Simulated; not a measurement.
System: Fe$_{3}$RhN.

```
Fe Rh N
1.0
     3.73419    0.00000    0.00000
     0.00000    3.73419    0.00000
     0.00000    0.00000    3.73419
Fe Rh N
3 1 1
Direct
  0.00000 0.50000 0.50000
  0.50000 0.50000 0.00000
  0.50000 0.00000 0.50000
  0.00000 0.00000 0.00000
  0.50000 0.50000 0.50000
```

Space group Pm-3m; a cell that goes back to a database of computed crystals (as listed there, or changed since), not necessarily the ambient phase; computed without spin polarisation.

All numbers below come from DFT PBE, scalar-relativistic, plane waves, PAW.

**Predict the valence pseudo-density and electron localisation function between the atoms.**

Fe–N (1.87 Å): ρ at the midpoint is about 0.86 e/Å³; the ELF peaks at about 0.80 in the valence shell of N, 0.6 Å from its nucleus, and is about 0.25 at the midpoint: no localised pair shows between them.
Fe–Rh (2.64 Å): ρ is about 0.34 e/Å³ halfway; the ELF is about 0.30 at the midpoint: no localised pair shows between them.

**Metal or insulator at this level of theory?**

It has no gap at the Fermi level in this calculation; for some compounds with open d or f shells that is a failure of the functional, or of the magnetic order tried, and not a property.

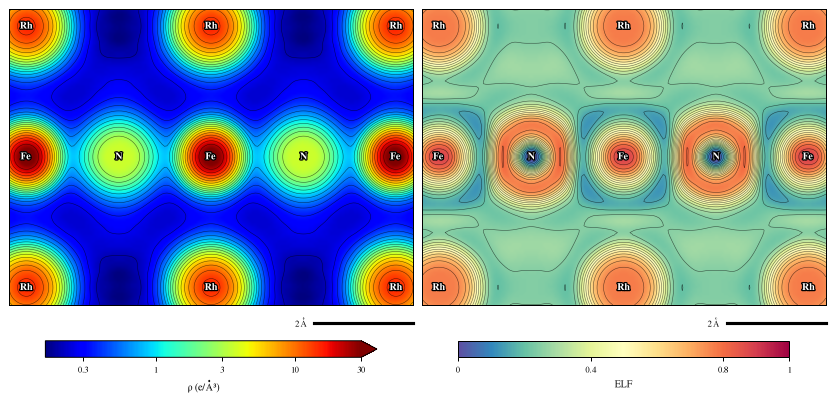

Computed valence pseudo-density and electron localisation function on the (110) plane of the conventional cell, in this order. 

The PBE single point behind this (5 atoms in its input) took 6.2 s (wall time) on one thread of AMD EPYC 7B13 (Zen 3), with a peak memory of 0.46 GiB. Launch command: `dft run input.yaml --threads 1 --pin off --max-ram 2560MiB --backend cpu --events-out ev --progress --plain --runs-dir out`. The host was shared with other jobs. The program was a development build.
